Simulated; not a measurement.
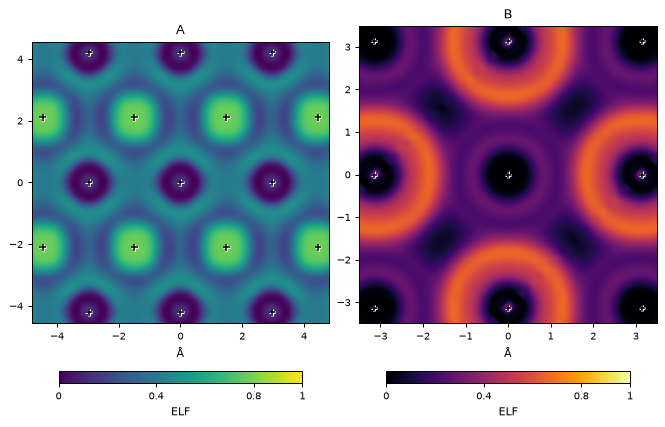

The ELF of 2 systems, each on a plane through atoms (crosses mark nuclei in the plane).

Computed with DFT PBE, scalar-relativistic, plane waves, PAW.

System 1: InTe, the (010) plane of the conventional cell. Space group Fm-3m; computed without spin polarisation.

System 2: AlRh, the (011) plane of the conventional cell. Space group Pm-3m; a cell that goes back to a database of computed crystals (as listed there, or changed since), not necessarily the ambient phase; computed pressure about 5 GPa in this cell; computed without spin polarisation.

```cif
data_structure
_symmetry_space_group_name_H-M 'P 1'
_symmetry_Int_Tables_number 1
_cell_length_a 2.9773
_cell_length_b 2.9773
_cell_length_c 2.9773
_cell_angle_alpha 90.000
_cell_angle_beta 90.000
_cell_angle_gamma 90.000
_cell_volume 26.39
loop_
_atom_site_label
_atom_site_type_symbol
_atom_site_fract_x
_atom_site_fract_y
_atom_site_fract_z
_atom_site_occupancy
Al1 Al 0.00000 0.00000 0.00000 1
Rh1 Rh 0.50000 0.50000 0.50000 1
```

Which map belongs to which system?

Answer. Panel A is system 2, AlRh: the plane holds Al and Rh. Al–Rh (2.58 Å): the ELF is about 0.35 at the midpoint. Panel B is system 1, InTe: the plane holds In and Te. In–Te (3.14 Å): the ELF peaks at about 0.65 in the valence shell of Te, 1.3 Å from its nucleus, and drops to about 0.20 between the two atoms.

Wall time of the runs with 2 atoms in the input: PBE single point, 3.1 s on one thread (processor not recorded); PBE cell relaxation, 16 s on one thread of Arm Neoverse V2. Launch command of the longer: `dft run input.yaml --threads 1 --pin off --max-ram 2560MiB --backend cpu --events-out ev --progress --plain --runs-dir out`. Each time covers all that its run computed. Some hosts were shared, and the program was a development build.
